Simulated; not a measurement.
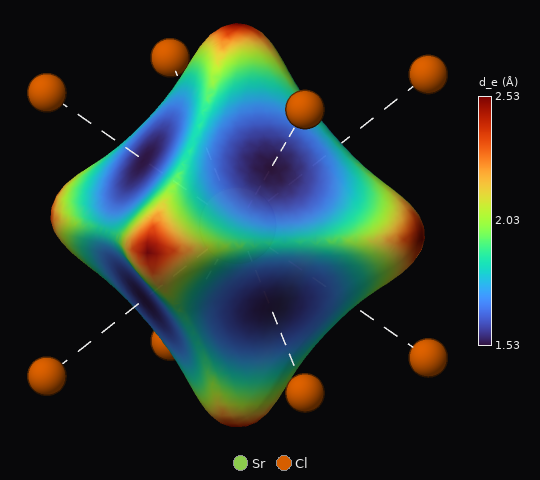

Hirshfeld surface computed for one Sr atom in SrCl$_{2}$ in space group Fm-3m, coloured by d_e. Dashed lines lead to the closest neighbours outside.

The surface is where the fragment's share of the procrystal density (the sum of the densities of spherically averaged neutral Hartree-Fock atoms) equals one half. d_i and d_e are the distances from the surface to the nearest nucleus inside and outside. From Rb on the atoms have core potentials, so only their outer electrons count.

Origin of the cell: a calculation's input that goes back to an entry of the Crystallography Open Database (an earlier step may have relaxed or displaced it).

```
Sr Cl
1.0
     6.97100    0.00000    0.00000
     0.00000    6.97100    0.00000
     0.00000    0.00000    6.97100
Sr Cl
4 8
Direct
  0.00000 0.00000 0.00000
  0.00000 0.50000 0.50000
  0.50000 0.00000 0.50000
  0.50000 0.50000 0.00000
  0.75000 0.75000 0.25000
  0.75000 0.75000 0.75000
  0.75000 0.25000 0.75000
  0.75000 0.25000 0.25000
  0.25000 0.75000 0.75000
  0.25000 0.75000 0.25000
  0.25000 0.25000 0.25000
  0.25000 0.25000 0.75000
```

**What is the shortest distance from the fragment to an atom outside it?**

Sr–Cl, 3.02 Å.

**How is the surface shared among contacts (nearest atom inside ··· nearest atom outside)?**

Sr···Cl 100 %. The surface faces 8 neighbours with more than 2 % of its area each: 8 Cl.

**Give the size and shape of the surface.**

It encloses about 24.1 Å³, has an area of about 47 Å² and a globularity of 0.86 (1 for a sphere).

Timing: the LDA single point behind this (9 atoms in its input) took 9.8 s (wall time) on 2 threads (processor not recorded). Command: `dft run input.yaml --threads 2 --pin off --max-ram 2560MiB --backend cpu --events-out ev --progress --plain --runs-dir out`. The program was a development build.
